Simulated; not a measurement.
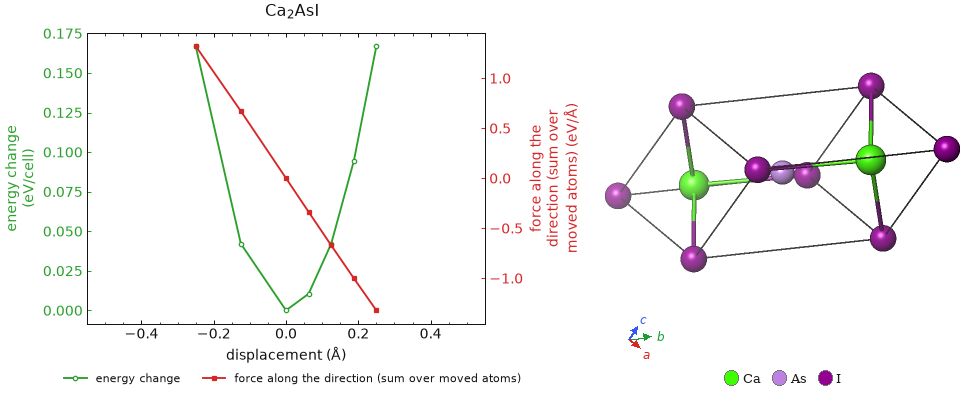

Plotted: energy change and force along the direction (sum over moved atoms) against displacement for Ca₂AsI, space group R-3m (No. 166). The cell is drawn beside the plot.

Structure:
```
CELL_PARAMETERS angstrom
2.19850 1.26930 7.43000
-2.19850 1.26930 7.43000
0.00000 -2.53861 7.43000
ATOMIC_POSITIONS crystal
Ca 0.23130 0.23130 0.23130
Ca 0.76870 0.76870 0.76870
As 0.50000 0.50000 0.50000
I 0.00000 0.00000 0.00000
```

How it was computed, with an electronic-structure code: all atoms of one element of a crystal moved along a line, all else fixed, by plane-wave density functional theory with PAW datasets, free energies less that of the undisturbed cell; scalar-relativistic. Level: r2SCAN, no spin polarisation.

wave cutoff 500 eV; k mesh 6×6×6; occupations Gaussian; smearing width 0.05 eV; k shift (0, 0, 0) (mesh steps); start as given; moved element As; direction (0, 0, 1) (Cartesian unit vector).

The points at displacement −0.375, −0.125, 0.25 and 0.5 follow from computed ones by symmetry.

The points at displacement −0.5000 Å, −0.3750 Å, 0.3125 Å, 0.3750 Å, 0.4375 Å and 0.5000 Å are left out of the plot. What values does the calculation give there?

```json
{"displacement (Å)": "-0.5000", "energy change (eV/cell)": "0.6473", "force along the direction (sum over moved atoms) (eV/Å)": "2.48"}
{"displacement (Å)": "-0.3750", "energy change (eV/cell)": "0.3708", "force along the direction (sum over moved atoms) (eV/Å)": "1.93"}
{"displacement (Å)": "0.3125", "energy change (eV/cell)": "0.2594", "force along the direction (sum over moved atoms) (eV/Å)": "-1.63"}
{"displacement (Å)": "0.3750", "energy change (eV/cell)": "0.3708", "force along the direction (sum over moved atoms) (eV/Å)": "-1.93"}
{"displacement (Å)": "0.4375", "energy change (eV/cell)": "0.5005", "force along the direction (sum over moved atoms) (eV/Å)": "-2.21"}
{"displacement (Å)": "0.5000", "energy change (eV/cell)": "0.6473", "force along the direction (sum over moved atoms) (eV/Å)": "-2.48"}
```

Limits of the calculation: reference crystal is not relaxed.

Time and hardware: 9 of the runs behind this (r2SCAN single point; inputs of 4 atoms) took 16 to 35 s of wall time each (median 25 s), on one thread of Arm Neoverse V2. Launch command: `dft run input.yaml --threads 1 --pin off --max-ram 2560MiB --backend cpu --events-out ev --progress --plain --runs-dir out`. The hosts were shared, and the program was a development build.
